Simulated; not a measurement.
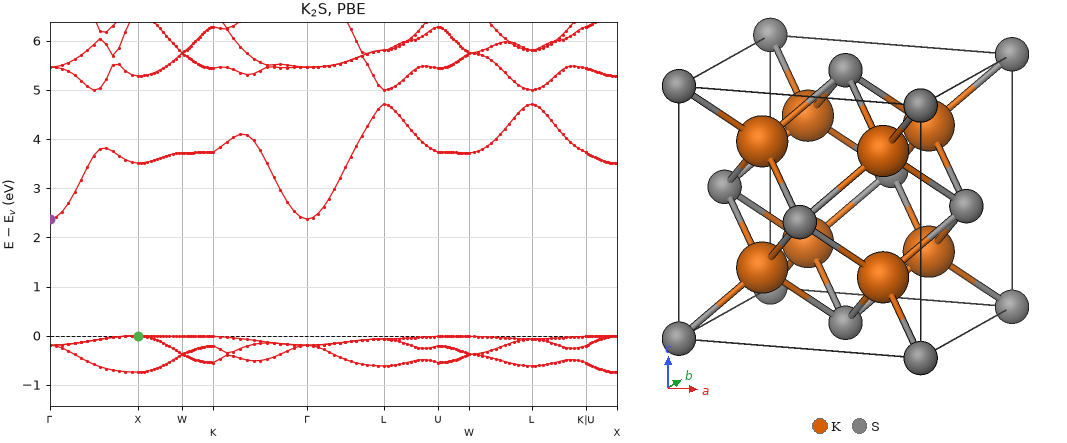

Describe the figure.

Band structure of antifluorite-type K2S, space group Fm-3m, 3 atoms in the primitive cell (cubic a = 7.414 Å), beside the structure. PBE, built-in PAW, no spin polarisation, no spin-orbit coupling, 6×6×6 k mesh, 420 eV cutoff. Energies are counted from the top of the valence band.

The material is gapped. The gap along this path is 2.37 eV and indirect, from the valence-band top at X to the conduction-band bottom at Γ; the smallest direct gap is 2.57 eV, at Γ. At K the top valence band lies only 0.01 eV lower. Two bands meet at the valence-band top at X: it is doubly degenerate (spin aside). The top valence band spans 0.2 eV and the lowest conduction band 2.3 eV; the flat valence band points to heavy, poorly mobile holes. The direct gaps are 2.57 eV at Γ, 3.75 eV at K and 3.74 eV at W.

LDA, GGA and most meta-GGA functionals understate gaps. The cell is a database's computed one.

Run time: a run of the PBE band structure behind this (3 atoms in its input) took 7.8 s of wall time on one thread of Intel Xeon at 2.3 GHz, with a peak memory of 0.41 GiB. The host was shared, so the time is rough. The program was a development build.
